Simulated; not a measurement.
# PbO2 (Fm-3m): relaxation of the atoms with revPBE-LDA

Aim: the relaxation of the atoms of PbO2 with revPBE-LDA.

All numbers are computed with an electronic-structure code; they aren't measurements. Logs are shortened: lines on timing, memory, paths and dates and some standing lists are left out, and cuts for length are marked.

### 1 The undisturbed crystal

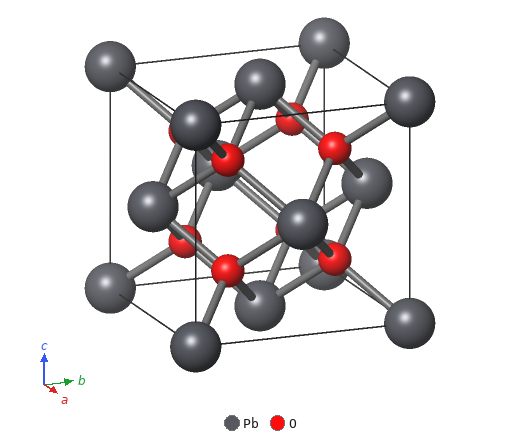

The structure, seen slightly off an axis (lead dark grey, oxygen red).

The cell comes from a database or a generator and needn't be the stable form of this composition.

### 2 Relaxation of the atoms, revPBE-LDA (atoms moved at random, drawn with an rms of 0.1 Å)

File input.yaml:

```yaml
crystal:
  lattice:
    - [0.0, 2.701992, 2.701992]
    - [2.701992, 0.0, 2.701992]
    - [2.701992, 2.701992, 0.0]
  atoms:
    - { symbol: Pb, position: [0.003977, 0.000701, -0.003115] }
    - { symbol: O, position: [0.729552, 0.747132, 0.770948] }
    - { symbol: O, position: [0.243226, 0.23403, 0.273671] }
kpoints:
  mp_grid: { grid: [7, 7, 7] }
scf:
  occupations: { method: gaussian, width: 0.1 }
hamiltonian:
  xc: { exchange: revpbe, correlation: lda }
  pseudopotentials:
    kind: all_electron
    lapw: { basis_error: 0.001 }
    dirac_shells: { Pb: ["4p", "4d"] }
output:
  forces: true
  stress: true
relax:
  f_tol: 0.005
  max_steps: 60
```

Potentials or basis: all-electron LAPW, inner shells corrected to Dirac's equation.

Started as:

```bash
$ dft run input.yaml --threads 2 --pin off --max-ram 6144MiB --backend cpu --events-out ev --progress --plain --runs-dir out
```

The log of the run:

```text
Warning: RAYON_NUM_THREADS=2 ignored (pool sized by the plan → 2); use --threads N
The last accepted step is kept in <dir> (removed where the run ends without a failure and the disk answers)
LAPW: plane waves up to 9.778 Å⁻¹, error target 1.0e-3 eV per atom; small_component_spin mean_spin; O in spheres of 0.962 Å, 8 of its electrons in bands, Dirac shells []; Pb in spheres of 1.227 Å, 46 of its electrons in bands, Dirac shells [2p, 3p, 4p, 3d, 4d] (how accurate: hamiltonian.pseudopotentials.lapw.basis_error, Limitations)
Engine: dft, aarch64-unknown-linux-gnu
Pseudopotentials: kind: all_electron
Pseudopotential: Pb, LAPW, valence charge 46, lapw/all_electron/scalar/gaussian/Pb, Koelling and Harmon's equation with Dirac's for 2p 3p 4p 3d 4d, gaussian nucleus
Pseudopotential: O, LAPW, valence charge 8, lapw/all_electron/scalar/gaussian/O, Koelling and Harmon's equation, gaussian nucleus
Functional definition: unnamed
  exchange = pbe_x(kappa = 1.245)
  correlation = pw_c
Crystal: 3 atoms, lattice volume = 39.453 Å³
Basis set: ecut = 364.2784875841675 eV, 609 PW (Γ), exchange–correlation at level 2
Bands: 38, of which v1, the nominal top of the filled ones, is band 31 counted from 1 (30 counted from 0)
Symmetry: 1 space group operations
Space group: P1 (ITA 1), of the structure as read, at distance tolerance 3.4e-5 Å
k-points: 172 of 343 (time reversal used)
Non-local potential: Pb, projectors of the file, none
Non-local potential: O, projectors of the file, none
Initial density: superposition of atomic densities (chi_scale 0.1, normalization cell, long waves kept (reshape's long-wave potential 0.00 eV rms))
Initial wavefunctions: plane waves of lowest kinetic energy (no species holds an atomic orbital)
Functional: x = revpbe(κ = 1.245, μ = 0.2195149727645171), c = lda
iter 1 solved again at ethr=1.15e-2 eV; its pass at ethr=1.00e-1 eV (dr2=7.14e0 eV) is discarded
SCF iter   1: F=—  HF=-573549.349673 eV  |F-HF|=—  |Δ(HF+E_count)|=         —  Δρ=1.18e-1  dr2=7.14e0  ethr=1.15e-2  ⟨swp⟩=2.0  Hψ=39913  notcnv=0
preconditioner: auto → none  [insulator: Δε(μ)=0.207 eV  Ē_g=20.782 eV  σ=0.100 eV  W_gap=0.72  n_scr=14 (ndim 8)  ℏωp=30.1 eV  f_vac=0.116  D(μ)=0.09/eV (n_scr^D=0)  ε∞_Penn≈3.1]
SCF iter   2: F=—  HF=-573547.179049 eV  |F-HF|=—  |Δ(HF+E_count)|=    2.17e0  Δρ=4.75e-2  dr2=9.88e-1  ethr=1.15e-2  ⟨swp⟩=3.0  Hψ=18910  notcnv=0
preconditioner: auto → LDOS  [insulator: Δε(μ)=0.597 eV  Ē_g=20.551 eV  σ=0.100 eV  W_gap=0.59  n_scr=14 (ndim 8)  ℏωp=30.1 eV  f_vac=0.164  D(μ)=1.61/eV (n_scr^D=14)  ε∞_Penn≈3.2  β→1.0]
iter 3 solved again at ethr=5.91e-5 eV; its pass at ethr=1.59e-3 eV (dr2=3.66e-2 eV) is discarded
SCF iter   3: F=—  HF=-573545.953299 eV  |F-HF|=—  |Δ(HF+E_count)|=    1.23e0  Δρ=8.93e-3  dr2=3.67e-2  ethr=5.91e-5  ⟨swp⟩=2.0  Hψ=33746  notcnv=0
SCF iter   4: F=—  HF=-573545.964992 eV  |F-HF|=—  |Δ(HF+E_count)|=         —  Δρ=1.32e-3  dr2=5.99e-4  ethr=5.91e-5  ⟨swp⟩=2.3  Hψ=19818  notcnv=0
the basis was enlarged: its passes take 97.4 KiB over the memory plan, 2 of 2 planned eigensolver slots
SCF iter   5: F=—  HF=-573545.959075 eV  |F-HF|=—  |Δ(HF+E_count)|=   5.92e-3  Δρ=6.63e-4  dr2=7.41e-5  ethr=9.66e-7  ⟨swp⟩=3.0  Hψ=19748  notcnv=0
SCF iter   6: F=—  HF=-573545.959357 eV  |F-HF|=—  |Δ(HF+E_count)|=   2.82e-4  Δρ=1.30e-4  dr2=6.80e-6  ethr=1.20e-7  ⟨swp⟩=3.0  Hψ=20595  notcnv=0
SCF iter   7: F=-573545.959354 eV  HF=-573545.959354 eV  |F-HF|=2.37e-7  |Δ(HF+E_count)|=   2.94e-6  Δρ=4.04e-5  dr2=5.39e-7  ethr=1.10e-8  ⟨swp⟩=2.1  Hψ=18774  notcnv=0
SCF 1 converged in 7 iterations: F = -573545.959354 eV  dr2 = 5.39e-7
relax step   1: F+E_penalty+E_count = -573545.95935429 eV  Δ(F+E_penalty+E_count) = +0.000e0 eV  max|allowed force component| = 5.341e-1 eV/Å  Δτ_max = 0.0000 Å  (7 SCF iters, dr2 threshold 6.25e-7 eV, accepted)
Initial density: handed on by an earlier stage of this run
Initial wavefunctions: those handed on with the density
iter 1 solved again at ethr=3.86e-6 eV; its pass at ethr=1.00e-1 eV (dr2=2.39e-3 eV) is discarded
SCF iter   1: F=—  HF=-573545.986221 eV  |F-HF|=—  |Δ(HF+E_count)|=         —  Δρ=2.32e-3  dr2=2.73e-3  ethr=3.86e-6  ⟨swp⟩=3.2  Hψ=34504  notcnv=0
preconditioner: auto → none  [insulator: Δε(μ)=0.197 eV  Ē_g=20.557 eV  σ=0.100 eV  W_gap=0.82  n_scr=14 (ndim 8)  ℏωp=30.1 eV  f_vac=0.181  D(μ)=0.45/eV (n_scr^D=0)  ε∞_Penn≈3.2]
SCF iter   2: F=—  HF=-573545.985755 eV  |F-HF|=—  |Δ(HF+E_count)|=   4.67e-4  Δρ=9.77e-4  dr2=2.71e-4  ethr=3.86e-6  ⟨swp⟩=3.0  Hψ=19299  notcnv=0
SCF iter   3: F=—  HF=-573545.985935 eV  |F-HF|=—  |Δ(HF+E_count)|=   1.81e-4  Δρ=3.21e-4  dr2=2.87e-5  ethr=4.36e-7  ⟨swp⟩=3.0  Hψ=19814  notcnv=0
SCF iter   4: F=—  HF=-573545.985961 eV  |F-HF|=—  |Δ(HF+E_count)|=   2.56e-5  Δρ=2.92e-4  dr2=4.80e-5  ethr=4.63e-8  ⟨swp⟩=3.0  Hψ=19793  notcnv=0
SCF iter   5: F=—  HF=-573545.985954 eV  |F-HF|=—  |Δ(HF+E_count)|=   6.80e-6  Δρ=1.42e-4  dr2=9.89e-6  ethr=4.63e-8  ⟨swp⟩=2.0  Hψ=18756  notcnv=0
SCF iter   6: F=-573545.985949 eV  HF=-573545.985951 eV  |F-HF|=1.97e-6  |Δ(HF+E_count)|=   2.66e-6  Δρ=6.11e-5  dr2=1.50e-6  ethr=1.60e-8  ⟨swp⟩=2.0  Hψ=18756  notcnv=0
SCF 2 converged in 6 iterations: F = -573545.985949 eV  dr2 = 1.50e-6
relax step   2: F+E_penalty+E_count = -573545.98594928 eV  Δ(F+E_penalty+E_count) = -2.659e-2 eV  max|allowed force component| = 2.844e-1 eV/Å  Δτ_max = 0.0356 Å  (6 SCF iters, dr2 threshold 1.78e-5 eV, accepted)
SCF iter   1: F=—  HF=-573545.995024 eV  |F-HF|=—  |Δ(HF+E_count)|=         —  Δρ=1.69e-3  dr2=1.63e-3  ethr=2.54e-5  ⟨swp⟩=3.8  Hψ=24563  notcnv=0
preconditioner: auto → none  [insulator: Δε(μ)=0.206 eV  Ē_g=20.554 eV  σ=0.100 eV  W_gap=0.84  n_scr=14 (ndim 8)  ℏωp=30.1 eV  f_vac=0.183  D(μ)=0.44/eV (n_scr^D=0)  ε∞_Penn≈3.2]
SCF iter   2: F=—  HF=-573545.994927 eV  |F-HF|=—  |Δ(HF+E_count)|=   9.63e-5  Δρ=7.29e-4  dr2=2.09e-4  ethr=2.63e-6  ⟨swp⟩=2.0  Hψ=18756  notcnv=0
SCF iter   3: F=—  HF=-573545.995082 eV  |F-HF|=—  |Δ(HF+E_count)|=   1.54e-4  Δρ=4.32e-4  dr2=1.11e-4  ethr=3.36e-7  ⟨swp⟩=3.0  Hψ=19754  notcnv=0
SCF iter   4: F=—  HF=-573545.995098 eV  |F-HF|=—  |Δ(HF+E_count)|=   1.60e-5  Δρ=4.82e-4  dr2=1.45e-4  ethr=1.80e-7  ⟨swp⟩=2.1  Hψ=18775  notcnv=0
SCF iter   5: F=—  HF=-573545.995070 eV  |F-HF|=—  |Δ(HF+E_count)|=   2.78e-5  Δρ=1.82e-4  dr2=1.90e-5  ethr=1.80e-7  ⟨swp⟩=2.0  Hψ=18756  notcnv=0
iter 6 solved again at ethr=1.67e-9 eV; its pass at ethr=3.06e-8 eV (dr2=1.03e-6 eV) is discarded
SCF iter   6: F=-573545.995066 eV  HF=-573545.995068 eV  |F-HF|=1.52e-6  |Δ(HF+E_count)|=   1.95e-6  Δρ=4.66e-5  dr2=1.03e-6  ethr=1.67e-9  ⟨swp⟩=2.0  Hψ=32009  notcnv=0
SCF 3 converged in 6 iterations: F = -573545.995066 eV  dr2 = 1.03e-6
relax step   3: F+E_penalty+E_count = -573545.99506639 eV  Δ(F+E_penalty+E_count) = -9.117e-3 eV  max|allowed force component| = 3.165e-3 eV/Å  Δτ_max = 0.0336 Å  (6 SCF iters, dr2 threshold 5.05e-6 eV, accepted)
iter 1 solved again at ethr=1.67e-9 eV; its pass at ethr=1.00e-1 eV (dr2=1.03e-6 eV) is discarded
SCF iter   1: F=—  HF=-573545.995068 eV  |F-HF|=—  |Δ(HF+E_count)|=         —  Δρ=4.66e-5  dr2=1.03e-6  ethr=1.67e-9  ⟨swp⟩=2.0  Hψ=26668  notcnv=0
preconditioner: auto → none  [insulator: Δε(μ)=0.207 eV  Ē_g=20.554 eV  σ=0.100 eV  W_gap=0.84  n_scr=14 (ndim 8)  ℏωp=30.1 eV  f_vac=0.183  D(μ)=0.44/eV (n_scr^D=0)  ε∞_Penn≈3.2]
SCF iter   2: F=—  HF=-573545.995069 eV  |F-HF|=—  |Δ(HF+E_count)|=   1.14e-6  Δρ=9.28e-5  dr2=5.51e-6  ethr=1.67e-9  ⟨swp⟩=3.0  Hψ=19596  notcnv=0
SCF iter   3: F=—  HF=-573545.995068 eV  |F-HF|=—  |Δ(HF+E_count)|=   1.41e-6  Δρ=1.74e-5  dr2=1.22e-7  ethr=1.67e-9  ⟨swp⟩=2.5  Hψ=18857  notcnv=0
SCF iter   4: F=-573545.995068 eV  HF=-573545.995068 eV  |F-HF|=3.03e-8  |Δ(HF+E_count)|=   8.96e-9  Δρ=8.27e-6  dr2=1.23e-8  ethr=1.97e-10  ⟨swp⟩=2.0  Hψ=18756  notcnv=0
SCF 4 converged in 4 iterations: F = -573545.995068 eV  dr2 = 1.23e-8
relax step   4: F+E_penalty+E_count = -573545.99506795 eV  Δ(F+E_penalty+E_count) = -1.562e-6 eV  max|allowed force component| = 3.391e-3 eV/Å  Δτ_max = 0.0000 Å  (4 SCF iters, accepted)
SCF converged after 4 iterations
Free energy (F): -573545.995068 eV
Harris-Foulkes:  -573545.995068 eV  (|F-HF|=3.03e-8)
Internal energy: -573545.992872 eV  (E = F + TS)
E sigma→0 (E₀):  -573545.993970 eV
Entropy (-TS):   -0.002196 eV (-0.732 meV/atom)
Fermi energy:    13.342332 eV
--- Per-component energies (eV) ---
  E_band       = -7947.426211
  E_kinetic    = 666135.242590
  E_xc         = -11213.549367
  E_electrostatic = -1228467.686095  (all electrons and nuclei)
  E_smearing   = -0.002196  (= −TS)
  E_closure    = 0.000000  (closes the sum)
  E_atoms      = -573533.279025  (free atoms, spherical and without spin; not in F)
  Σ components = -573545.995068   (vs F -573545.995068, Δ=0.00e0)
  Basis errors (estimates in eV, not in F): energy 5.8e-4 per atom: plane waves 5.5e-4 (3.1e-4 summed), levels above the bands 0.0e0, relativity 3.8e-7, radial functions 2.4e-5, core shells 3.0e-7; eigenvalues (radial functions only) 9.6e-6; not estimated: angular momenta, meshes, grids; target (lapw.basis_error) 1.0e-3; muffin-tin radii O 0.962 Å, Pb 1.227 Å
--- Forces (eV/Å), atoms counted from 1 ---
  atom   1  Pb     0.00339297    -0.00048164    -0.00229112
  atom   2  O     -0.00267109    -0.00038046     0.00145128
  atom   3  O     -0.00071544     0.00086481     0.00082865
  max |Σ_I F_I| component: 1.12e-5 eV/Å
--- Stress (GPa, compression-positive) ---
       12.908745      -0.000537       0.001090
       -0.000537      12.908763       0.001650
        0.001090       0.001650      12.908731
  P = ⅓ Tr σ = 12.9087 GPa (129.087 kbar)
--- Relaxed structure (4 steps of the walk, 4 accepted, 0 SCFs on fresh bases) ---
  F+E_penalty+E_count = -573545.99506795 eV   max|allowed force component| = 3.391e-3 eV/Å
  atoms:
    - { symbol: Pb, position: [-0.007631515069808, -0.006072877361378929, 0.013734110238937506] }
    - { symbol: O, position: [0.7421827037691274, 0.7439681155564036, 0.763916824806182] }
    - { symbol: O, position: [0.24220381130068036, 0.24396776180497548, 0.26385306495488076] }
```

Wall time 3.1 min (2 threads of Arm Neoverse V1, shared host); peak memory 0.77 GiB.

Results:

```
Free energy                  : -573545.9951 eV
Energy gained by relaxing    : 11.9 meV/atom
Ionic steps                  : 4
Pressure after relaxing      : 12.9 GPa
Largest force after relaxing : 0.004 eV/Å
```

Forces in eV/Å, atoms in the order of the input:
```
Pb   0.003  0.000 -0.002
O   -0.003  0.000  0.001
O   -0.001  0.001  0.001
```

Step by step:
```
step  energy change (eV)  largest force (eV/Å)
   1              0.0000                0.6455
   2             -0.0266                0.3384
   3             -0.0357                0.0037
   4             -0.0357                0.0041
```

Final structure:
```
CELL_PARAMETERS angstrom
0.00000 2.70199 2.70199
2.70199 0.00000 2.70199
2.70199 2.70199 0.00000
ATOMIC_POSITIONS crystal
Pb 0.99237 0.99393 0.01373
O 0.74218 0.74397 0.76392
O 0.24220 0.24397 0.26385
```

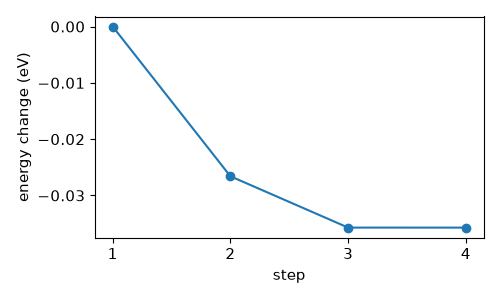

Energy along the run.

The run has no spin-orbit coupling, so splittings on Pb are missing.
